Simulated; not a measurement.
Cu₂O: band-structure calculation (part 2 of 2)

The same run, continued: Cu₂O (P4₂/nnm, 6 atoms in the cell); DFT, r2SCAN, plane waves, PAW, no spin polarisation; cutoff 500 eV, 6×6×6 k-mesh, fixed occupations. The structure derives from an entry of the Crystallography Open Database. The geometry comes from this level: r2SCAN (a point of a series of strains). It belongs to a series of runs on one base structure; here: uniaxial_x strain +5.8%.

Geometry of the input (Å; fractional positions):
```
4.4919  0.0000  0.0000
0.0000  4.2461  0.0000
0.0000  0.0000  4.2461
Cu 0.2500  0.2500  0.2500
Cu 0.2500  0.7500  0.7500
Cu 0.7500  0.7500  0.2500
Cu 0.7500  0.2500  0.7500
O  0.0000  0.0000  0.0000
O  0.5000  0.5000  0.5000
```

## File bands.tsv, continued
```
# largest_residual_norms_ev = 1.881e-3 1.504e-3 9.841e-4 1.967e-3 4.879e-4 6.540e-4 6.586e-4 7.259e-4 6.378e-4 4.071e-4 5.439e-4 4.414e-4 5.301e-4 5.529e-4 6.003e-4 7.108e-4 2.903e-4 8.084e-4 7.263e-4 3.619e-4 4.279e-4 1.725e-3 1.258e-3 1.539e-3 7.246e-4 1.044e-3 1.096e-3 1.041e-3 1.118e-3 7.572e-4 9.375e-4 9.547e-4 6.579e-4 8.769e-4 1.005e-3 9.901e-4 2.521e-4 1.153e-3 1.109e-3 1.127e-3 8.766e-4 6.635e-4 3.259e-4 4.087e-4 9.204e-4 9.592e-4 6.857e-4 8.827e-4 1.799e-3
0.000000	-115.757463	-115.756505	-115.756209	-115.756209	-71.731639	-71.721240	-71.719476	-71.719476	-71.552255	-71.545295	-71.545295	-71.544358	-71.544060	-71.539109	-71.534852	-71.534852	-20.991117	-20.363009	-7.263646	-7.032648	-7.032648	-4.905381	-4.777264	-4.777264	-4.616639	-2.924419	-2.923005	-2.820299	-2.736617	-2.736617	-2.086068	-1.964161	-1.945679	-1.849312	-1.849312	-1.783629	-1.775880	-1.775880	-1.613535	-1.560021	-1.560021	-0.147801	0.000000	0.000000	0.615946	1.366054	1.859524	7.577398	8.369485
0.739881	-115.756836	-115.756836	-115.756355	-115.756355	-71.725559	-71.725559	-71.720336	-71.720336	-71.548761	-71.548761	-71.544843	-71.544843	-71.539496	-71.539496	-71.537013	-71.537013	-20.669558	-20.669558	-6.561786	-6.561786	-6.463322	-6.463322	-5.852701	-5.852701	-3.154198	-3.154198	-2.496918	-2.496918	-2.284592	-2.284592	-2.142223	-2.142223	-2.004982	-2.004982	-1.968206	-1.968206	-1.897212	-1.897212	-1.717125	-1.717125	-1.246944	-1.246944	-0.421748	-0.421748	2.374301	2.374301	4.490199	4.490199	7.172802
1.439267	-115.756619	-115.756619	-115.756571	-115.756571	-71.725674	-71.725674	-71.720232	-71.720232	-71.548749	-71.548749	-71.545340	-71.545340	-71.538041	-71.538041	-71.537986	-71.537986	-20.656967	-20.656967	-7.251532	-7.251532	-6.060219	-6.060219	-5.517283	-5.517283	-2.824701	-2.824701	-2.627121	-2.627121	-2.259324	-2.259324	-2.214584	-2.214584	-2.180812	-2.180812	-1.913373	-1.913373	-1.893257	-1.893257	-1.531091	-1.531091	-1.261226	-1.261226	-0.674675	-0.674675	2.132776	2.132776	3.974654	3.974654	7.320482
2.179147	-115.756681	-115.756572	-115.756560	-115.756560	-71.732024	-71.721212	-71.719378	-71.719378	-71.551621	-71.547122	-71.547122	-71.544679	-71.540397	-71.540397	-71.534440	-71.534359	-20.843895	-20.425662	-7.090646	-6.988745	-6.988745	-5.641907	-5.616789	-5.616789	-3.133351	-3.049095	-3.049095	-2.537754	-2.407509	-2.287739	-2.287739	-2.202880	-1.933688	-1.913614	-1.913614	-1.790221	-1.752800	-1.752800	-1.651927	-1.604415	-0.918351	-0.616085	-0.616085	-0.560828	2.519530	2.857984	2.857984	4.967999	5.067991
```

## File rho_z.tsv
```
# z_ang	rho[e/angstrom^3]
# format = dft-planar-average/11
# lattice	4.491928529	0.000000000	0.000000000
# lattice	0.000000000	4.246080470	0.000000000
# lattice	0.000000000	0.000000000	4.246080470
# sites	6
# site	29	1.122982132	1.061520117	1.061520117
# site	29	1.122982132	3.184560352	3.184560352
# site	29	3.368946397	3.184560352	1.061520117
# site	29	3.368946397	1.061520117	3.184560352
# site	8	0.000000000	0.000000000	0.000000000
# site	8	2.245964264	2.123040235	2.123040235
0.000000	4.686200e-1
0.132690	4.569353e-1
0.265380	4.378732e-1
0.398070	4.584996e-1
0.530760	5.997335e-1
0.663450	9.775507e-1
0.796140	1.661778e0
0.928830	2.453451e0
1.061520	2.825484e0
1.194210	2.453451e0
1.326900	1.661778e0
1.459590	9.775507e-1
1.592280	5.997335e-1
1.724970	4.584996e-1
1.857660	4.378732e-1
1.990350	4.569353e-1
2.123040	4.686200e-1
2.255730	4.569353e-1
2.388420	4.378732e-1
2.521110	4.584996e-1
2.653800	5.997335e-1
2.786490	9.775507e-1
2.919180	1.661778e0
3.051870	2.453451e0
3.184560	2.825484e0
3.317250	2.453451e0
3.449940	1.661778e0
3.582630	9.775507e-1
3.715320	5.997335e-1
3.848010	4.584996e-1
3.980700	4.378732e-1
4.113390	4.569353e-1
```

## File v_z.tsv
```
# z_ang	v_es[eV]	v_tot[eV]
# format = dft-planar-average/11
# xc	r2scan
# density_cutoff_ev	2000
# datasets	Cu=:simpson_from_first_knot:soft:shift=0	O=:simpson_from_first_knot:soft:shift=0
# lattice	4.491928529	0.000000000	0.000000000
# lattice	0.000000000	4.246080470	0.000000000
# lattice	0.000000000	0.000000000	4.246080470
# sites	6
# site	29	1.122982132	1.061520117	1.061520117
# site	29	1.122982132	3.184560352	3.184560352
# site	29	3.368946397	3.184560352	1.061520117
# site	29	3.368946397	1.061520117	3.184560352
# site	8	0.000000000	0.000000000	0.000000000
# site	8	2.245964264	2.123040235	2.123040235
0.000000	8.324705e0	-1.790991e0
0.132690	8.244894e0	-1.920282e0
0.265380	7.785814e0	-2.521712e0
0.398070	6.755089e0	-3.696844e0
0.530760	5.382971e0	-5.235709e0
0.663450	3.998804e0	-6.885697e0
0.796140	2.691203e0	-8.468182e0
0.928830	1.794464e0	-9.577887e0
1.061520	1.513103e0	-9.947940e0
1.194210	1.794464e0	-9.577887e0
1.326900	2.691203e0	-8.468182e0
1.459590	3.998804e0	-6.885697e0
1.592280	5.382971e0	-5.235709e0
1.724970	6.755089e0	-3.696844e0
1.857660	7.785814e0	-2.521712e0
1.990350	8.244894e0	-1.920282e0
2.123040	8.324705e0	-1.790991e0
2.255730	8.244894e0	-1.920282e0
2.388420	7.785814e0	-2.521712e0
2.521110	6.755089e0	-3.696844e0
2.653800	5.382971e0	-5.235709e0
2.786490	3.998804e0	-6.885697e0
2.919180	2.691203e0	-8.468182e0
3.051870	1.794464e0	-9.577887e0
3.184560	1.513103e0	-9.947940e0
3.317250	1.794464e0	-9.577887e0
3.449940	2.691203e0	-8.468182e0
3.582630	3.998804e0	-6.885697e0
3.715320	5.382971e0	-5.235709e0
3.848010	6.755089e0	-3.696844e0
3.980700	7.785814e0	-2.521712e0
4.113390	8.244894e0	-1.920282e0
```

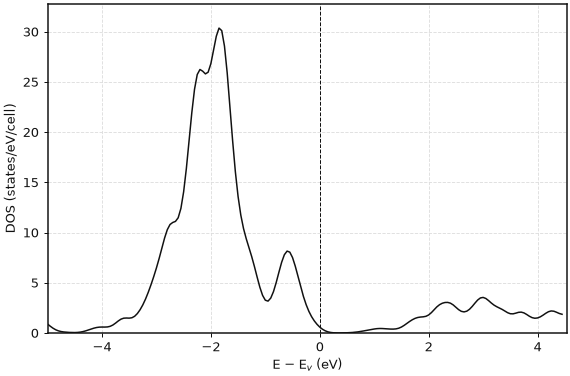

Fig. 1: Density of states (the curve is built from the levels of the k mesh with Gaussians 0.3 eV wide, which also blur the band edges), with energies from the valence-band top. There is a gap of 0.62 eV on the k-point mesh. Small ripples come from the finite k-point mesh.

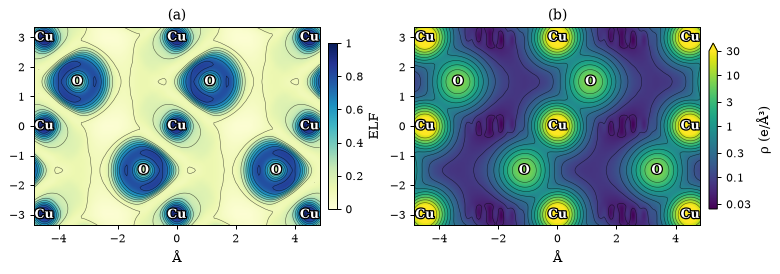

Fig. 2: (a) ELF; (b) valence charge density (pseudo) on the (11̄0) plane of the conventional cell. The section cuts through Cu and O sites. Cu–O (1.87 Å): the density is about 0.75 e/Å³ at the midpoint; the ELF is about 0.20 at the midpoint. Away from the nuclei the density in this plane falls to 0.02 e/Å³ at its lowest. The strong features right at Cu lie inside the PAW spheres (semicore, d or f shells) and say nothing about bonding. The plotted fields are those of the smooth pseudo-waves, so they aren't physical inside the PAW spheres.

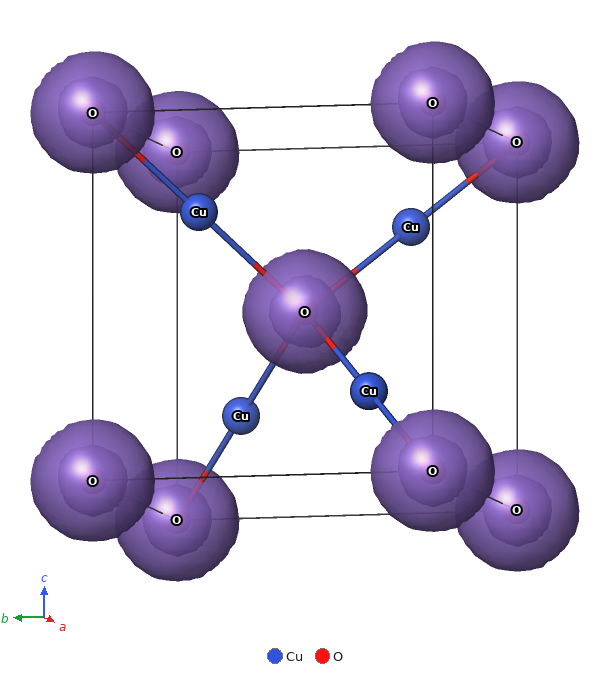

Fig. 3: Isosurface of the ELF at 0.75 (purple), seen at an oblique angle. Only the valence region is drawn (cores and ρ < 0.01 e/Å³ removed). Sticks mark near contacts. The outline is the cell set on symmetry axes. Along the contacts the grid gives the following. Cu–O (1.87 Å): the ELF is about 0.20 at the midpoint.

## Results in brief

| quantity | value |
| --- | --- |
| outcome | converged |
| space group (tolerance 0.01 Å) | P4₂/nnm (134) |
| electrons treated | 88 |
| free energy | −27659.7361 eV |
| Fermi energy | 10.055 eV |
| gap on the k-point mesh | 0.62 eV |
| pressure | −6.41 GPa |
| largest force (length of the vector) | under 0.001 eV/Å |
| hardware | 4 threads of Arm Neoverse V1, 24 GiB of memory available, shared host |
| wall time | 8 s (CPU time 31 s) |
| peak memory | 0.63 GiB |

## Notes

The cell is under a tension of 6.4 GPa at this level, so it is not at its volume of zero pressure.
